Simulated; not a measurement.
**Single-point calculation of Ge**

System: Ge (Cmc2₁, 8 atoms in the cell).
Method: DFT PBE, scalar-relativistic, plane waves, PAW, PAW set soft_1, no spin polarisation.

The structure derives from a Materials Project entry. Figures and captions count atoms from 1; the log counts them from 0 in places.

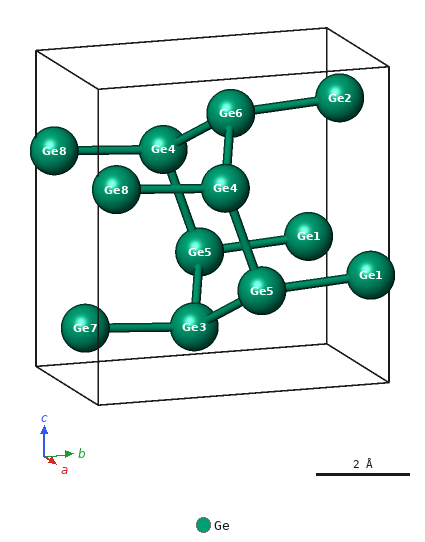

Fig. 1: The structure as given in the input (ball-and-stick view of the cell of the calculation, seen slightly off an axis; atoms are numbered from 1 in the order of the input). An atom can appear more than once, as a periodic image.

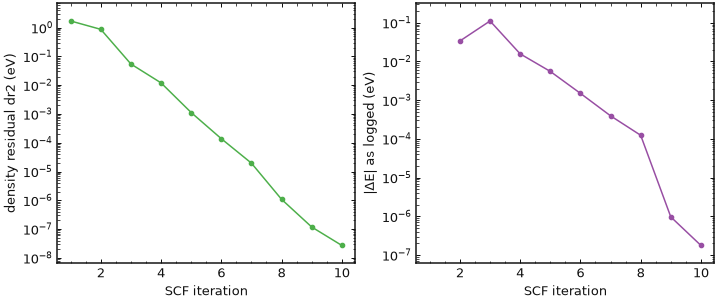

Fig. 2: Convergence of the self-consistent field: density residual dr2 and size of the energy change against the SCF iteration. The residual falls at every step.

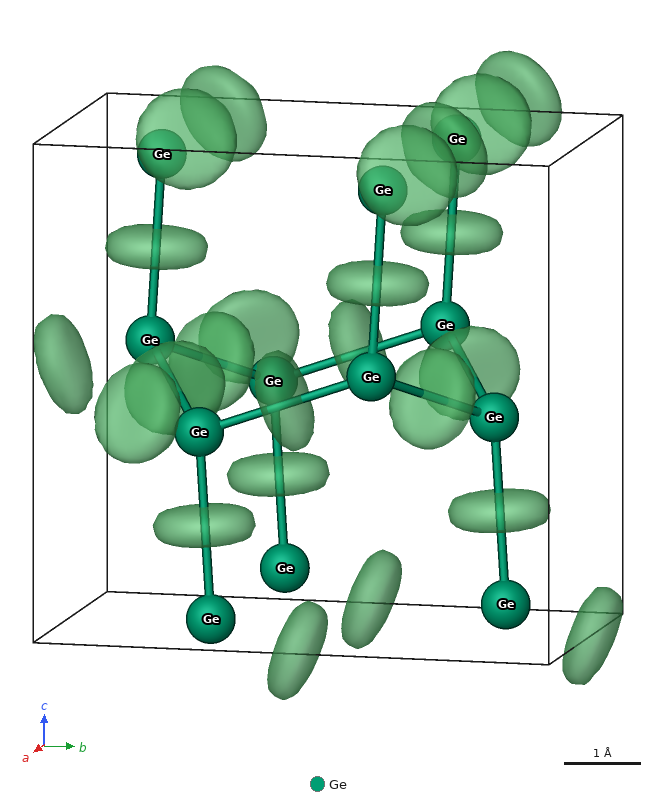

Fig. 3: Isosurface of the ELF at 0.65 (green), seen slightly off an axis. Core shells and regions of very low density are left out. Sticks mark near contacts. The outline is the cell set on symmetry axes. The ELF exceeds this value in 16 regions between bonded Ge–Ge atoms (shared pairs), counted in one cell of 8 atoms. Along the contacts the grid gives the following. The plotted fields are those of the smooth pseudo-waves, so they aren't physical inside the PAW spheres.

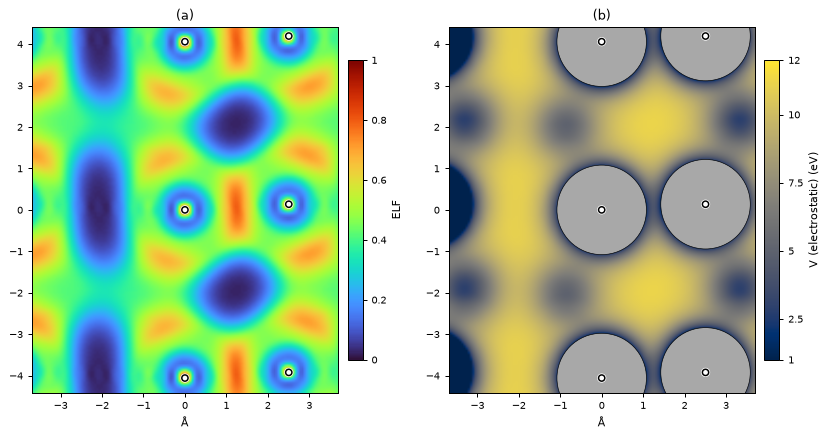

Fig. 4: (a) electron localisation function; (b) electrostatic potential energy of an electron on the (110) plane of the conventional cell. Circles mark the nuclei in the plane (Ge). Grey discs, where drawn, cover atomic cores. Atoms in the plane: Ge. The strong features right at Ge lie inside the PAW spheres (semicore, d or f shells) and say nothing about bonding. Outside the cores the potential energy rises away from the atoms and is highest about 2.3 Å from the nearest atoms; outside the discs it spans about 9 eV, and its zero is arbitrary.

The input and output of the run follow.

The input:
```yaml
crystal:
  lattice:
    - [-4.0584862908, 0.0, 0.0]
    - [0.0, 0.0, -6.6930647484]
    - [0.0, -7.0295044574, 0.0]
  atoms:
    - { symbol: Ge, position: [0.0, 0.9372088633, 0.3445290016] }
    - { symbol: Ge, position: [0.5, 0.9372088633, 0.8445290016] }
    - { symbol: Ge, position: [0.5, 0.4372088633, 0.1554709984] }
    - { symbol: Ge, position: [0.0, 0.4372088633, 0.6554709984] }
    - { symbol: Ge, position: [0.0, 0.5627911367, 0.322137665] }
    - { symbol: Ge, position: [0.5, 0.5627911367, 0.822137665] }
    - { symbol: Ge, position: [0.5, 0.0627911367, 0.177862335] }
    - { symbol: Ge, position: [0.0, 0.0627911367, 0.677862335] }
basis:
  ecutwfc: 420
kpoints:
  mp_grid: { grid: [10, 6, 6] }
hamiltonian:
  xc: pbe
  pseudopotentials: { kind: paw, paw: { folder: soft_1 } }
scf:
  occupations: { method: gaussian, width: 0.15 }
output:
  forces: true
  stress: true
  eigenvalues: true
  write_density: true
  write_potential: true
  elf: true
  volumetric_format: npy
```

Launch command:
```bash
dft run input.yaml --threads 4 --pin off --max-ram 8192MiB --backend cpu --events-out ev --progress --plain --runs-dir out
```

Output:
```
Engine: dft, x86_64-unknown-linux-gnu
Pseudopotentials: kind: paw
Pseudopotential: Ge, paw, valence charge 14, recommended cutoff 420 eV (normal), [file]
Functional definition: PBE
  parameter kappa = 0.804
  parameter beta = 0.06672455060314922
  exchange = pbe_x(kappa = kappa, mu = beta*pi^2/3)
  correlation = pbe_c(beta = beta)
Crystal: 8 atoms, lattice volume = 190.947 Å³
Basis set: ecut = 420 eV, 3717 PW (Γ), exchange–correlation on 60×90×96 points (8 copies of the dense FFT grid, shifted against one another)
Bands: 68, of which v1, the nominal top of the filled ones, is band 56 counted from 1 (55 counted from 0)
Symmetry: 8 space group operations
Space group: Cmc21 (ITA 36), of the structure as read, at distance tolerance 5.8e-5 Å
k-points: 96 of 360 (time reversal used)
Non-local potential: Ge, projectors of the file, l = 0: 2, l = 1: 2, l = 2: 3, l = 3: 1
PAW form: soft (Blöchl's): semilocal exchange-correlation on the pseudo side does not see the compensation charge
PAW one-centre angular grid: Ge, 590 points (default); XC on 64 Gauss nodes
Initial density: superposition of atomic densities (chi_scale 0.1, normalization cell)
Initial wavefunctions: pseudopotential atomic-orbital guess
Functional: x = pbe(κ = 0.804, μ = 0.2195149727645171), c = pbe(β = 0.06672455060314922)
SCF iter   1: F=—  HF=-34359.884417 eV  |F-HF|=—  |Δ(HF+E_count)|=         —  Δρ=3.35e-2  dr2=1.70e0  ethr=3.10e-3  ⟨swp⟩=6.2  Hψ=23150  notcnv=0
preconditioner: auto → Kerker (q_TF=auto, 2.496 Å⁻¹)  [metal: Δε(μ)=0.089 eV  Ē_g=22.284 eV  σ=0.150 eV  W_gap=0.31  n_scr=46 (ndim 8)  ℏωp=28.4 eV  f_vac=0.011  D(μ)=0.23/eV (n_scr^D=0)]
SCF iter   2: F=—  HF=-34359.850614 eV  |F-HF|=—  |Δ(HF+E_count)|=   3.38e-2  Δρ=2.20e-2  dr2=8.70e-1  ethr=1.52e-3  ⟨swp⟩=1.0  Hψ=7584  notcnv=0  defer=2
SCF iter   3: F=—  HF=-34359.739279 eV  |F-HF|=—  |Δ(HF+E_count)|=   1.11e-1  Δρ=3.71e-3  dr2=5.43e-2  ethr=7.77e-4  ⟨swp⟩=2.0  Hψ=6565  notcnv=0  defer=2
SCF iter   4: F=—  HF=-34359.754958 eV  |F-HF|=—  |Δ(HF+E_count)|=   1.57e-2  Δρ=1.93e-3  dr2=1.20e-2  ethr=4.85e-5  ⟨swp⟩=2.0  Hψ=11357  notcnv=0  defer=2
SCF iter   5: F=—  HF=-34359.760491 eV  |F-HF|=—  |Δ(HF+E_count)|=   5.53e-3  Δρ=7.30e-4  dr2=1.12e-3  ethr=1.07e-5  ⟨swp⟩=2.0  Hψ=11363  notcnv=0  defer=2
SCF iter   6: F=—  HF=-34359.761991 eV  |F-HF|=—  |Δ(HF+E_count)|=   1.50e-3  Δρ=2.25e-4  dr2=1.38e-4  ethr=1.00e-6  ⟨swp⟩=2.0  Hψ=11368  notcnv=0  defer=2
SCF iter   7: F=—  HF=-34359.762385 eV  |F-HF|=—  |Δ(HF+E_count)|=   3.94e-4  Δρ=7.66e-5  dr2=1.95e-5  ethr=1.23e-7  ⟨swp⟩=3.0  Hψ=11569  notcnv=0  defer=2
SCF iter   8: F=—  HF=-34359.762261 eV  |F-HF|=—  |Δ(HF+E_count)|=   1.24e-4  Δρ=2.01e-5  dr2=1.08e-6  ethr=1.75e-8  ⟨swp⟩=3.0  Hψ=12196  notcnv=0  defer=504
SCF iter   9: F=—  HF=-34359.762262 eV  |F-HF|=—  |Δ(HF+E_count)|=   9.65e-7  Δρ=6.67e-6  dr2=1.18e-7  ethr=9.67e-10  ⟨swp⟩=2.0  Hψ=11367  notcnv=0  defer=504
SCF iter  10: F=-34359.762262 eV  HF=-34359.762262 eV  |F-HF|=6.37e-8  |Δ(HF+E_count)|=   1.77e-7  Δρ=3.50e-6  dr2=2.70e-8  ethr=8.93e-11  ⟨swp⟩=13.8  Hψ=48685  notcnv=0
SCF 1 converged in 10 iterations: F = -34359.762262 eV  dr2 = 2.70e-8
  greatest PAW one-centre occupation: 0.998 electrons in one spin orbital (limit 2), on the Ge atom at site 3 (counted from 0), in its partial waves of l = 2
SCF converged after 10 iterations
Free energy (F): -34359.762262 eV
Harris-Foulkes:  -34359.762262 eV  (|F-HF|=6.37e-8)
Internal energy: -34359.759610 eV  (E = F + TS)
E sigma→0 (E₀):  -34359.760936 eV
Entropy (-TS):   -0.002652 eV (-0.332 meV/atom)
Fermi energy:    7.920487 eV
--- Per-component energies (eV) ---
  E_band       = -1264.813108
  E_kinetic    = 737.624663
  E_local      = -18326.844701  (includes V_loc(G=0)·N_el)
  E_nonlocal   = 1738.983080
  E_hartree    = 8715.498195
  E_xc         = -570.838440
  E_vxc        = -517.559918  (∫ρ·V_xc dr)
  E_paw        = -16104.455935  (= ΣΔE_a)
  E_vpaw       = -2328.013526  (= ΣTr[D̂ρ^β])
  E_aug_tail   = 0.000107  (compensation charges beyond the density's cutoff)
  E_ewald      = -10549.726579
  E_smearing   = -0.002652  (= −TS)
  E_closure    = 0.000000  (closes the sum)
  Σ components = -34359.762262   (vs F -34359.762262, Δ=0.00e0)
--- Forces (eV/Å), atoms counted from 1 ---
  atom   1  Ge     0.00000000     0.06407146     0.02472914
  atom   2  Ge     0.00000000     0.06407146     0.02472914
  atom   3  Ge    -0.00000000    -0.06407146     0.02472914
  atom   4  Ge     0.00000000    -0.06407146     0.02472914
  atom   5  Ge    -0.00000000    -0.05872487    -0.02472773
  atom   6  Ge    -0.00000000    -0.05872487    -0.02472773
  atom   7  Ge     0.00000000     0.05872487    -0.02472773
  atom   8  Ge     0.00000000     0.05872487    -0.02472773
  max |Σ_I F_I| component: 5.61e-6 eV/Å
--- Stress (GPa, compression-positive) ---
        0.062949       0.000000      -0.000000
        0.000000      -0.019616       0.000000
       -0.000000       0.000000      -0.159861
  P = ⅓ Tr σ = -0.0388 GPa (-0.388 kbar)
--- Band table (eV; the first three rows and the last of 96) ---
  k-point 0: bands = ["-16.9273", "-16.9242", "-16.9202", "-16.9155", "-16.9152", "-16.9019", "-16.8881", "-16.8827", "-16.8809", "-16.8627", "-16.8603", "-16.8589", "-16.8586", "-16.8436", "-16.8178", "-16.8140", "-16.8138", "-16.7884", "-16.7755", "-16.7613", "-16.7612", "-16.7574", "-16.7548", "-16.7079", "-16.7049", "-16.7041", "-16.6949", "-16.6926", "-16.6901", "-16.6742", "-16.6732", "-16.6708", "-16.6596", "-16.6592", "-16.6398", "-16.6323", "-16.6318", "-16.6257", "-16.6170", "-16.6150", "-4.5247", "-2.6419", "-2.5941", "-1.0569", "-0.5714", "0.5236", "1.2650", "3.5766", "4.9995", "5.2694", "6.4898", "6.5079", "6.5343", "7.5118", "7.6803", "7.7907", "8.0075", "8.0312", "8.4952", "9.4291", "10.1867", "10.1903", "10.6203", "11.3559", "11.6063", "12.2734", "12.3279", "12.3575"]
  k-point 1: bands = ["-16.9301", "-16.9241", "-16.9196", "-16.9168", "-16.9159", "-16.9011", "-16.8861", "-16.8850", "-16.8849", "-16.8644", "-16.8602", "-16.8556", "-16.8511", "-16.8439", "-16.8205", "-16.8105", "-16.8096", "-16.7811", "-16.7775", "-16.7691", "-16.7593", "-16.7580", "-16.7543", "-16.7127", "-16.7098", "-16.7015", "-16.7004", "-16.6927", "-16.6860", "-16.6797", "-16.6697", "-16.6687", "-16.6621", "-16.6581", "-16.6411", "-16.6295", "-16.6295", "-16.6271", "-16.6174", "-16.6129", "-4.4526", "-2.9265", "-2.5192", "-0.9211", "-0.6871", "0.5278", "1.7184", "3.4924", "5.0698", "5.5082", "5.6561", "6.3487", "6.4695", "6.6043", "7.6545", "7.8574", "8.4478", "8.5533", "8.7710", "9.4637", "10.1877", "10.4075", "10.8584", "11.3725", "11.6050", "11.9538", "12.3238", "12.6496"]
  k-point 2: bands = ["-16.9325", "-16.9269", "-16.9236", "-16.9197", "-16.9087", "-16.8988", "-16.8928", "-16.8899", "-16.8829", "-16.8722", "-16.8547", "-16.8474", "-16.8456", "-16.8334", "-16.8276", "-16.8022", "-16.7984", "-16.7894", "-16.7823", "-16.7702", "-16.7620", "-16.7495", "-16.7460", "-16.7242", "-16.7216", "-16.7166", "-16.6933", "-16.6923", "-16.6861", "-16.6781", "-16.6733", "-16.6692", "-16.6588", "-16.6518", "-16.6450", "-16.6366", "-16.6251", "-16.6187", "-16.6187", "-16.6113", "-4.2384", "-3.4304", "-2.2959", "-1.4445", "-0.1146", "0.5023", "2.6748", "3.4615", "4.5643", "5.1505", "5.2753", "5.9870", "6.0505", "6.8084", "7.2582", "7.5089", "8.7053", "8.9775", "9.2644", "9.5286", "10.7341", "10.9022", "11.1254", "11.2669", "11.5588", "11.7508", "12.7952", "13.4098"]
  k-point 95: bands = ["-16.9153", "-16.9153", "-16.9153", "-16.9153", "-16.9082", "-16.9082", "-16.9082", "-16.9082", "-16.8607", "-16.8607", "-16.8607", "-16.8607", "-16.8250", "-16.8250", "-16.8250", "-16.8250", "-16.7959", "-16.7959", "-16.7959", "-16.7959", "-16.7218", "-16.7218", "-16.7218", "-16.7218", "-16.7052", "-16.7052", "-16.7052", "-16.7052", "-16.6952", "-16.6952", "-16.6952", "-16.6952", "-16.6351", "-16.6351", "-16.6351", "-16.6351", "-16.6272", "-16.6272", "-16.6272", "-16.6272", "-2.0439", "-2.0439", "-2.0439", "-2.0439", "0.2149", "0.2149", "0.2149", "0.2149", "5.4601", "5.4601", "5.4601", "5.4601", "5.6540", "5.6540", "5.6540", "5.6540", "8.4103", "8.4103", "8.4103", "8.4103", "10.0665", "10.0665", "10.0665", "10.0665", "13.8722", "13.8722", "13.8722", "13.8722"]
```

Key numbers:

```csv
quantity,value
outcome,converged
space group (tolerance 0.01 Å),Cmc2₁ (36)
electrons treated,112
free energy,−34359.7623 eV
Fermi energy,7.920 eV
gap on the k-point mesh,none (metallic)
pressure,−0.04 GPa
largest force (length of the vector),0.069 eV/Å
hardware,"4 threads of Intel Xeon @ 2.50GHz (Skylake/Cascade Lake), 12 GiB of memory available, shared host"
wall time,52 s (CPU time 3.4 min)
peak memory,1.2 GiB
```
